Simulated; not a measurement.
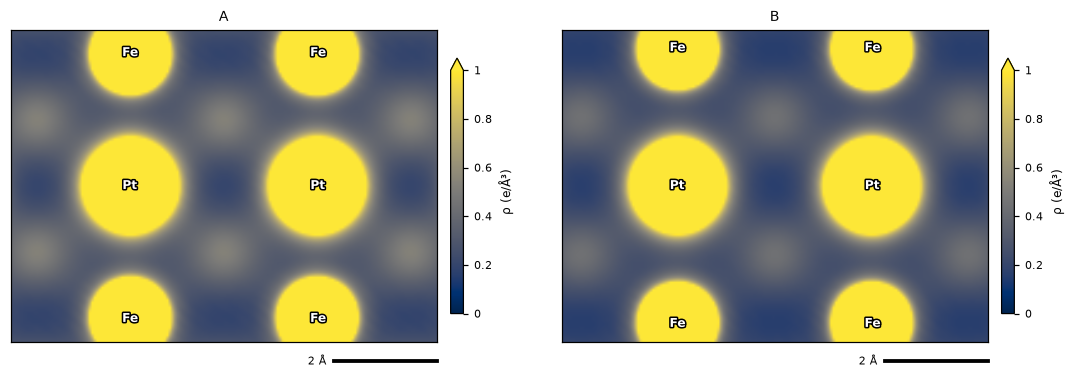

FePt3. The valence charge density (pseudo) of two cells that differ in size, on the (110) plane of each (indices in the axes of the calculation cell), at one length scale and on one colour scale: B has 13.8 Å³ an atom and A 12.4.

All numbers below come from DFT PBEsol, scalar-relativistic, plane waves, PAW.

The density is the valence pseudo-density of a PAW calculation; it isn't the true density close to the nuclei.

The larger cell:

```
CELL_PARAMETERS angstrom
3.81178 0.00000 0.00000
0.00000 3.81178 3.81178
0.00000 0.00000 7.62355
ATOMIC_POSITIONS crystal
Fe 0.00000 0.00000 0.00000
Pt 0.00000 0.50000 0.00000
Pt 0.50000 0.00000 0.25000
Pt 0.50000 0.50000 0.75000
Fe 0.00000 0.00000 0.50000
Pt 0.00000 0.50000 0.50000
Pt 0.50000 0.00000 0.75000
Pt 0.50000 0.50000 0.25000
```

The smaller cell: a = 3.675 Å, b = 5.197 Å, c = 7.349 Å, α = 45.00°, β = 90.00°, γ = 90.00°.

### What does the compression do to the bonding and the properties?

From the larger cell to the smaller, Fe–Pt goes from 2.70 to 2.60 Å, and the density at its midpoint from 0.35 to 0.41 e/Å³; the pressure goes from 9 to 53 GPa; the largest moment (Fe) goes from 3.2 to 2.9 μB.

Timing: of two timed runs behind this (PBEsol single point; inputs of 8 atoms), the shorter took 39 s of wall time and the longer 40 s, on one thread of AMD EPYC 9R45 (Zen 5). Launch command: `dft run input.yaml --threads 1 --pin off --max-ram 2560MiB --backend cpu --events-out ev --progress --plain --runs-dir out`. The hosts were shared with other jobs. The program was a development build.
